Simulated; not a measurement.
**Mending a single-point calculation on TiAl3**

System: TiAl3 (I4/mmm, 8 atoms in the cell).
Method of the first run: DFT, PBE, plane waves, PAW.

The structure derives from a Materials Project entry. Text and figures count atoms from 1; the logs count them from 0 in places.

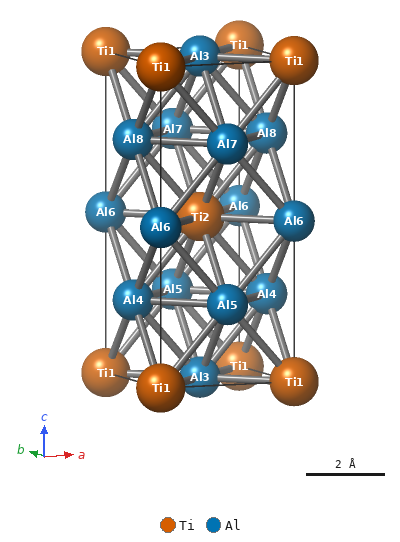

The structure as given in the input (ball-and-stick view of the cell of the calculation, seen slightly off an axis; atoms are numbered from 1 in the order of the input). Near neighbours in the crystal (not all of them lie inside the picture): Ti has 12 Al at 2.64 to 2.80 Å; Al has 8 Al at 2.64 to 2.80 Å and 4 Ti at 2.64 to 2.80 Å.

### Input file, the first run
```yaml
crystal:
  lattice:
    - [3.7299864528, 0.0, 0.0]
    - [0.0, 3.7299864528, 0.0]
    - [0.0, 0.0, 8.3641253048]
  atoms:
    - { symbol: Ti, position: [0.0, 0.0, 0.0] }
    - { symbol: Ti, position: [0.5, 0.5, 0.5] }
    - { symbol: Al, position: [0.5, 0.5, 0.0] }
    - { symbol: Al, position: [0.0, 0.5, 0.25] }
    - { symbol: Al, position: [0.5, 0.0, 0.25] }
    - { symbol: Al, position: [0.0, 0.0, 0.5] }
    - { symbol: Al, position: [0.5, 0.0, 0.75] }
    - { symbol: Al, position: [0.0, 0.5, 0.75] }
basis:
  ecutwfc: 420
kpoints:
  mp_grid: { grid: [10, 10, 4] }
  KSPACING: 0.3
hamiltonian:
  xc: pbe
scf:
  occupations: { method: gaussian, width: 0.1 }
  max_iter: 50
output:
  forces: true
  eigenvalues: true
  stress: true
```

Launched with:
```bash
dft run input.yaml --threads 1 --pin off --max-ram 2560MiB --backend cpu --events-out ev --progress --plain --runs-dir out
```

Hardware: 1 thread of Arm Neoverse V2, 24 GiB of memory available, shared host.

### Output (the first run)
```
Error: YAML parse error: error: line 19 column 3: unknown field `KSPACING`, expected one of mp_grid, list, band_path, initial_grid, further_shifts
  --> <input>:19:3
   |
17 | kpoints:
18 |   mp_grid: { grid: [10, 10, 4] }
19 |   KSPACING: 0.3
   |   ^ unknown field `KSPACING`, expected one of mp_grid, list, band_path, initial_grid, further_shifts
20 | hamiltonian:
21 |   xc: pbe
   |
```

> Diagnose this run and give a change of the input that cures it.

A setting was made wrong on purpose: a keyword of another program (`kpoints.KSPACING`). The program refused the input: “YAML parse error: error: line 19 column 3: unknown field `KSPACING`, expected one of mp_grid, list, band_path, initial_grid, further_shifts --> <input>:19:3 | 17 | kpoints: 18 | mp_grid: { grid: [10, 10, 4] } 19 | KSPACING: 0.3 | ^ unknown field `KSPACING`, expected one of mp_grid, list, band_path, initial_grid, …”

A run of the same system that converges differs from this input as follows (lines with − go, lines with + come):
```diff
-  KSPACING: 0.3
-  max_iter: 50
```

### Output, shortened to warnings, some set-up lines, iterations and results (the second run)
```
Basis set: ecut = 420 eV, 2299 PW (Γ), exchange–correlation on 50×50×120 points (8 copies of the dense FFT grid, shifted against one another)
Symmetry: 32 space group operations
k-points: 63 of 400
Initial density: superposition of atomic densities (neutral atoms: chi_scale 0, normalization atom), corrected by the library's trained network
[...]
SCF iter   1: F=—  HF=-8227.160609 eV  |F-HF|=—  |Δ(HF+E_count)|=         —  Δρ=3.08e-3  dr2=1.36e-2  ethr=1.77e-3  ⟨swp⟩=6.7  Hψ=9020  notcnv=0
SCF iter   2: F=—  HF=-8227.158803 eV  |F-HF|=—  |Δ(HF+E_count)|=   1.81e-3  Δρ=1.53e-3  dr2=3.29e-3  ethr=3.23e-5  ⟨swp⟩=1.1  Hψ=2349  notcnv=0  defer=1
SCF iter   3: F=—  HF=-8227.158404 eV  |F-HF|=—  |Δ(HF+E_count)|=   3.98e-4  Δρ=3.09e-4  dr2=1.24e-4  ethr=7.83e-6  ⟨swp⟩=2.0  Hψ=2201  notcnv=0  defer=1
SCF iter   4: F=—  HF=-8227.158384 eV  |F-HF|=—  |Δ(HF+E_count)|=   2.03e-5  Δρ=8.34e-5  dr2=1.15e-5  ethr=2.96e-7  ⟨swp⟩=2.2  Hψ=2377  notcnv=0  defer=1
SCF iter   5: F=—  HF=-8227.158475 eV  |F-HF|=—  |Δ(HF+E_count)|=   9.06e-5  Δρ=1.31e-5  dr2=1.60e-7  ethr=2.75e-8  ⟨swp⟩=2.3  Hψ=2396  notcnv=0  defer=1
SCF iter   6: F=-8227.158475 eV  HF=-8227.158475 eV  |F-HF|=2.57e-9  |Δ(HF+E_count)|=   7.46e-9  Δρ=3.51e-6  dr2=1.00e-8  ethr=2.38e-10  ⟨swp⟩=8.0  Hψ=7104  notcnv=0
SCF 1 converged in 6 iterations: F = -8227.158475 eV  dr2 = 1.00e-8
SCF converged after 6 iterations
Free energy (F): -8227.158475 eV
Harris-Foulkes:  -8227.158475 eV  (|F-HF|=2.57e-9)
Internal energy: -8227.142556 eV  (E = F + TS)
E sigma→0 (E₀):  -8227.150516 eV
Entropy (-TS):   -0.015918 eV (-1.990 meV/atom)
Fermi energy:    10.560133 eV
--- Per-component energies (eV) ---
  E_band       = -263.871989
  E_kinetic    = 699.898097
  E_local      = -2305.537779  (includes V_loc(G=0)·N_el)
  E_nonlocal   = 82.603458
  E_hartree    = 1027.649626
  E_xc         = -441.160064
  E_vxc        = -427.916121  (∫ρ·V_xc dr)
  E_paw        = -4903.197552  (= ΣΔE_a)
  E_vpaw       = -368.222525  (= ΣTr[D̂ρ^β])
  E_aug_tail   = 0.000222  (compensation charges beyond the density's cutoff)
  E_ewald      = -2387.398564
  E_smearing   = -0.015918  (= −TS)
  E_closure    = -0.000000  (closes the sum)
  Σ components = -8227.158475   (vs F -8227.158475, Δ=0.00e0)
--- Forces (eV/Å), atoms counted from 1 ---
  atom   1  Ti     0.00000000     0.00000000     0.00000000
  atom   2  Ti     0.00000000     0.00000000     0.00000000
  atom   3  Al     0.00000000     0.00000000     0.00000000
  atom   4  Al     0.00000000     0.00000000    -0.00000000
  atom   5  Al     0.00000000     0.00000000     0.00000000
  atom   6  Al     0.00000000     0.00000000     0.00000000
  atom   7  Al     0.00000000     0.00000000     0.00000000
  atom   8  Al     0.00000000     0.00000000    -0.00000000
  max |Σ_I F_I| component: 8.67e-18 eV/Å
--- Stress (GPa, compression-positive) ---
       11.741367       0.000000       0.000000
       -0.000000      11.741367       0.000000
        0.000000       0.000000      11.348191
  P = ⅓ Tr σ = 11.6103 GPa (116.103 kbar)
```

### The two runs side by side

```csv
quantity,the first run,the second run
outcome,refused,converged
free energy per atom (eV),–,−1028.3948
gap on the mesh (eV),–,0.00
pressure (GPa),–,11.61
volume per atom (Å³),–,14.55
largest force (eV/Å),–,0.000
SCF iterations,–,6
irreducible k-points,–,63
plane waves at Γ,–,2299
```

Notes on the second run: The cell is under a pressure of 11.6 GPa at this level, so it is not at its volume of zero pressure.
